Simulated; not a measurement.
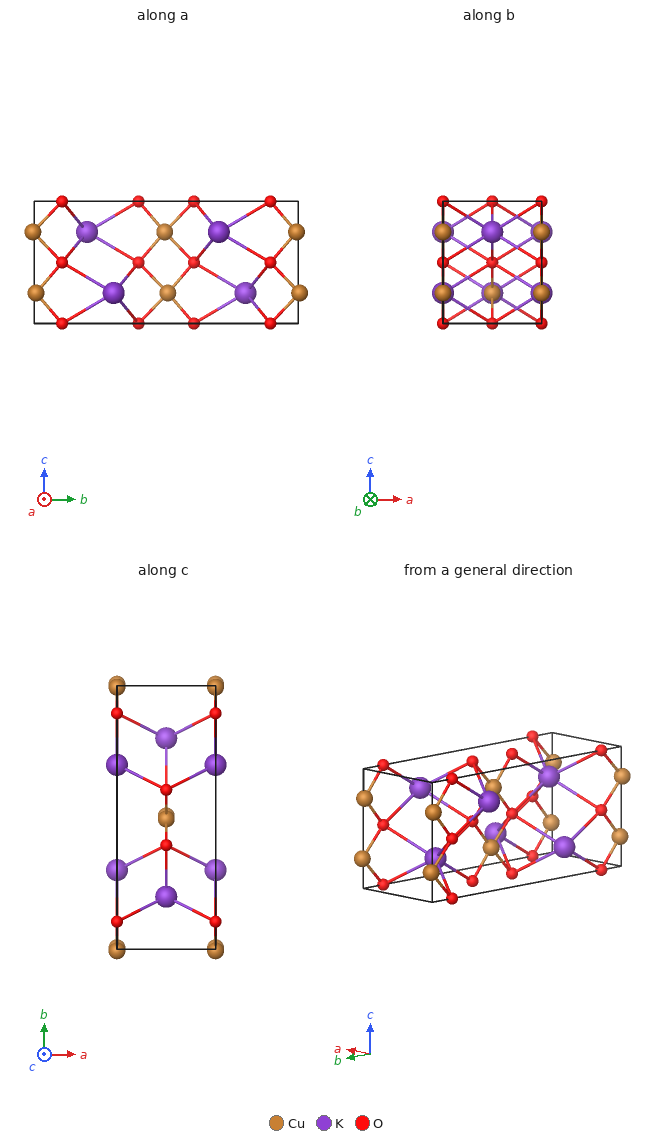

An orthographic ball-and-stick view of the structure, along the a axis, along the b axis, along the c axis and from a general direction. One conventional unit cell is framed, with atoms on its boundary repeated.

Bonds shown: Cu–O up to 2.22 Å, K–O up to 3.32 Å (cut-off distances).

### Find the formula by counting the atoms in the cell.

KCuO₂. The cell holds 4 K, 4 Cu, 8 O, counting shared atoms by their share.

### Which Bravais lattice does it have?

Base-centred orthorhombic.

### Determine the space group.

Cmcm (No. 63), with Cu on 4c, K on 4c and O on 8f.

### Which atoms are bonded to Cu?

Each Cu has four O in a distorted square planar arrangement. Some metal-metal contacts may not be counted.

### What extended units do the bonds make?

With all bonds counted the structure is a three-dimensional framework. Leaving out the bonds to K, what remains is CuO2 chains along [001].

The geometry is that of a structure as deposited in the Crystallography Open Database, scaled to 97.2 % of the listed volume, without relaxation. It went into a calculation with the program.

At this level of theory the cell isn't at rest (forces up to 2.0 eV/Å), so its distances can differ from those at equilibrium, the more so the softer the solid.

Run time: the run behind this (8 atoms in its input) needed 2 min of wall time on one thread (processor not recorded). The program was a development build.
